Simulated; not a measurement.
**BaAu2: densities and their changes**

Space group P6/mmm.

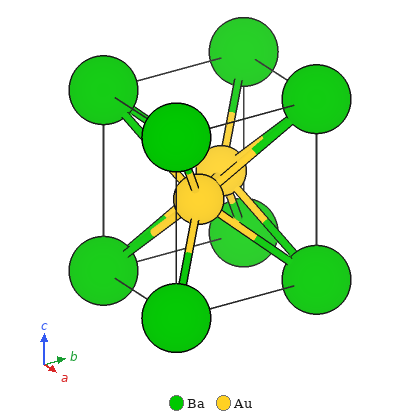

The conventional cell.

```yaml
crystal:
  lattice:
    - [4.80400, 0.00000, 0.00000]
    - [-2.40200, 4.16039, 0.00000]
    - [0.00000, 0.00000, 4.11900]
  atoms:
    - { symbol: Ba, position: [0.00000, 0.00000, 0.00000] }
    - { symbol: Au, position: [0.33333, 0.66667, 0.50000] }
    - { symbol: Au, position: [0.66667, 0.33333, 0.50000] }
```

Theory: DFT PBEsol, scalar-relativistic, plane waves, PAW.

Core electrons are frozen (PAW), so the maps are meaningful between the atoms, not at the nuclei.

### 1. Bonding charge

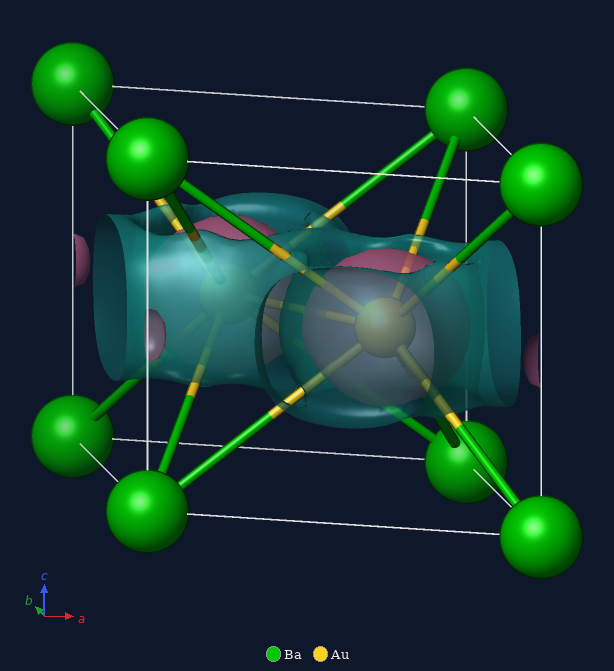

Density of the crystal less the sum of free-atom densities: teal surfaces at +0.02 and pink ones at −0.02 e/Å³, in the conventional cell seen slightly off an axis (the regions close to the nuclei are left out). Cores are masked to 1.0 Å (Ba) and 0.9 Å (Au).

Describe the bonding charge.

Answer. Au–Au (2.77 Å): Δρ is +0.05 e/Å³ at the midpoint. Au–Ba (3.45 Å): Δρ is +0.011 e/Å³ at the midpoint. Over the whole cell, outside the masked cores, the largest gain, 0.05 e/Å³, lies 1.4 Å from a gold nucleus, and the largest loss lies at the edge of the masked core of Au. The rearranged charge, half the integral of |Δρ|, is about 0.22 e an atom. Bader charges: Ba +1.31 and Au −0.65 e. Among metals such charges hang on how the charge between the atoms is shared out.

### 2. One group of states

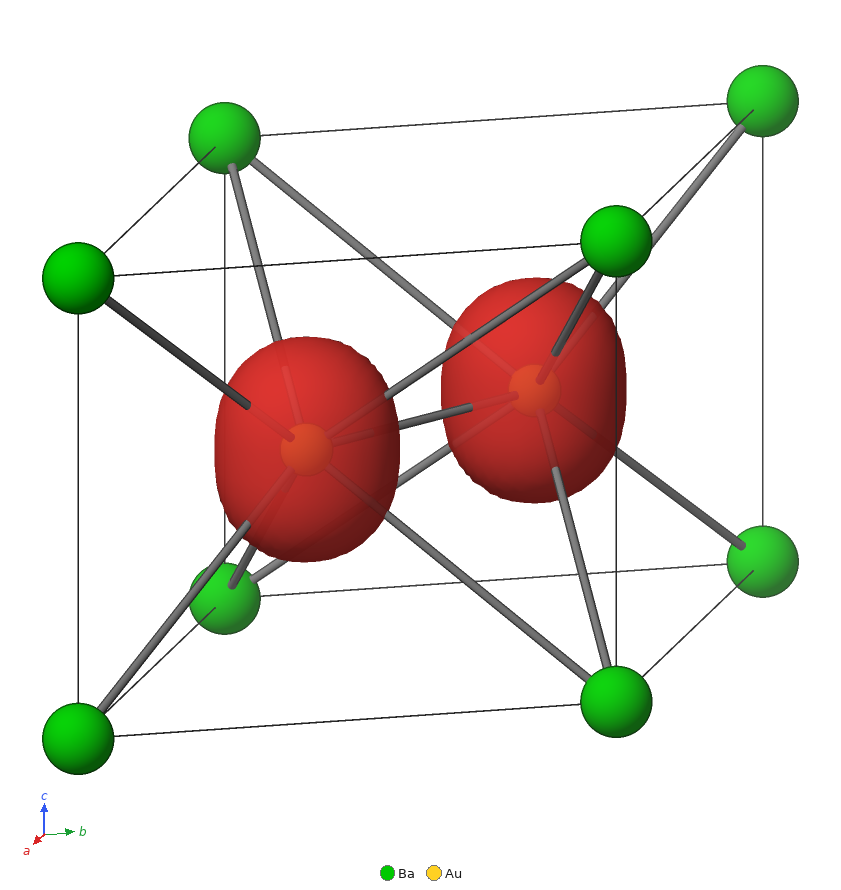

Density of the Kohn–Sham states from −4.6 to −2.3 eV about the Fermi level (the middle third of the occupied valence band), scaled to one electron a cell: red surface at 0.05 1/Å³, in the conventional cell seen slightly off an axis.

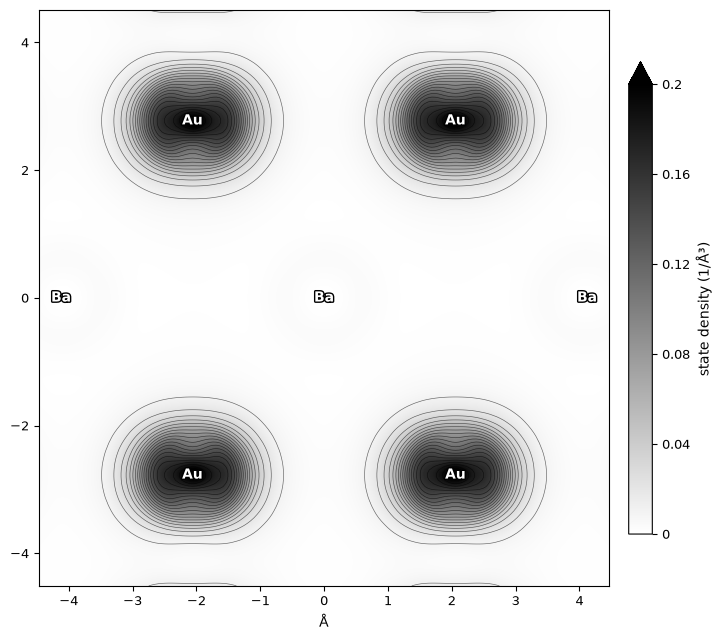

Second picture: a map on the (110) plane of the conventional cell.

Describe these states.

Answer. Projected on a minimal set of atomic orbitals (Löwdin), they are Au 5d (90 %). In space (atomic cells sized by Bader volumes) the density divides as Au about 95 % and Ba little. It nearly vanishes midway along the shortest Au–Ba contact.

### 3. Moving an atom

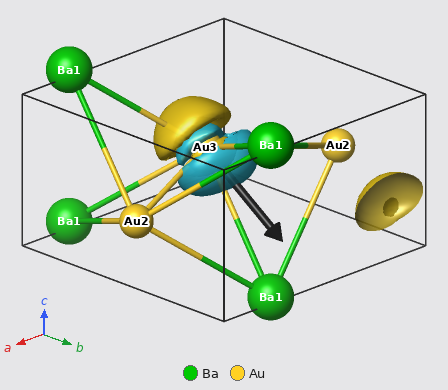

Au3 was moved by 0.05 Å roughly along [0 2 −1] in the axes of the cell drawn (arrow, not to scale). Change of the density less the rigid motion of the neutral atom's own density: yellow surfaces at +0.004 and cyan ones at −0.004 e/Å³, in the cell of the calculation (origin moved) seen along [111].

How do the electrons respond beyond following the atom?

Answer. About 0.04 e is rearranged in the cell. Outside the cores the largest gain lies at the edge of the masked core of Au, and the largest loss lies there too, on other sides.

How much does the computed force on the atom change?

Answer. The force on it changes by 0.21 eV/Å along the move, against it: a stiffness of about 4.1 eV/Å² for this sublattice shift.

### 4. Taking out a sublattice

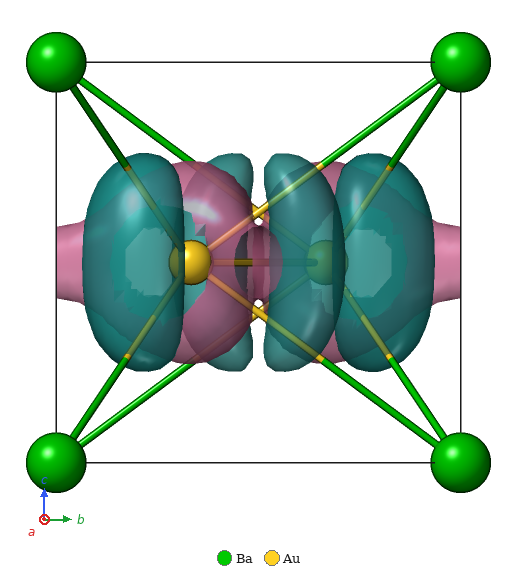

Density of the crystal less the densities of its Ba sublattice and of the rest (Au), each computed alone with the atoms in place (the rest without spin, the Ba sublattice without): teal surfaces at +0.015 and pink ones at −0.015 e/Å³, in the conventional cell seen along the a axis (the regions close to the nuclei are left out). Cores are masked to 1.0 Å (Ba) and 0.9 Å (Au).

How does charge move when the Ba sublattice is put in?

Answer. Over the whole cell, outside the masked cores, the largest gain, 0.04 e/Å³, lies 1.0 Å from a gold nucleus, and the largest loss lies at the edge of the masked core of Au. About 0.4 e is rearranged for each Ba atom. By Bader's partition Ba carries +1.31 e, so it gives electrons to the rest. Among metals such charges hang on how the charge between the atoms is shared out.

What is E(crystal) − E(Ba sublattice) − E(rest) for each Ba atom?

Answer. E(crystal) − E(Ba sublattice) − E(rest) is −5.3 eV for each Ba atom (negative: bound). The references are the frozen sublattices, not the elements, so this isn't a formation energy. A moment in a sublattice run without spin would make it less negative.

Run times: 37 s (base cell), 17 s (state densities), 3.1 min (moved atom), 19 s (the rest) and 9.6 s (sublattice Ba), on 1 thread of Arm Neoverse N1 (shared host).
